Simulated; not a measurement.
System: Ru.

```cif
data_structure
_symmetry_space_group_name_H-M 'P 1'
_symmetry_Int_Tables_number 1
_cell_length_a 2.6899
_cell_length_b 2.6899
_cell_length_c 4.2506
_cell_angle_alpha 90.000
_cell_angle_beta 90.000
_cell_angle_gamma 120.000
_cell_volume 26.64
loop_
_atom_site_label
_atom_site_type_symbol
_atom_site_fract_x
_atom_site_fract_y
_atom_site_fract_z
_atom_site_occupancy
Ru1 Ru 0.33333 0.66667 0.25000 1
Ru2 Ru 0.66667 0.33333 0.75000 1
```

Space group P6₃/mmc; changed on purpose from its base cell (atom 2 moved 0.15 A; relaxed back); computed without spin polarisation.

Method: DFT PBEsol, scalar-relativistic, plane waves, PAW.

**What will maps of the valence pseudo-density and electron localisation function show?**

Ru–Ru (2.69 Å): ρ at the midpoint is about 0.4 e/Å³; the ELF is about 0.30 at the midpoint.

**Does the calculation give a band gap?**

It has no gap at the Fermi level in this calculation.

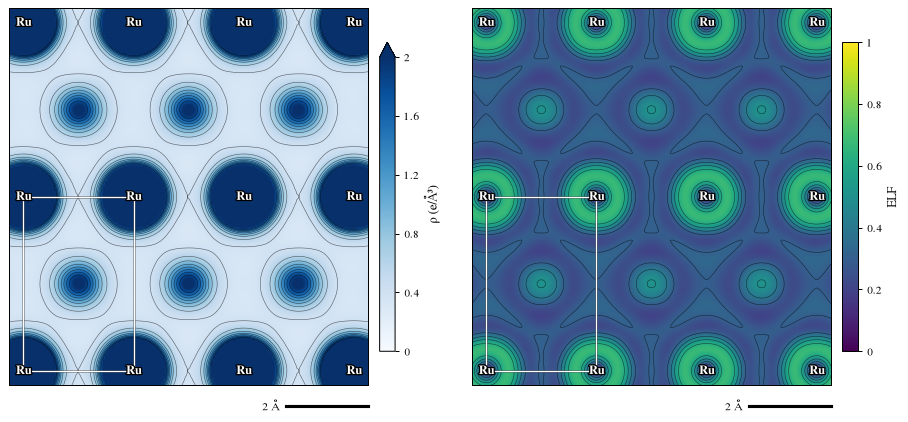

Computed valence pseudo-density and electron localisation function on the (100) plane of the conventional cell, in this order. Atoms just off the plane (Ru, 0.8 Å away) can leave unmarked features too.

Time and hardware: the PBEsol cell relaxation behind this (2 atoms in its input) took 47 s on 2 threads of Arm Neoverse V2, with a peak memory of 0.54 GiB. Command: `dft run input.yaml --threads 2 --pin off --max-ram 5120MiB --backend cpu --events-out ev --progress --plain --runs-dir out`. The host was shared, so the time is rough. The program was a development build.
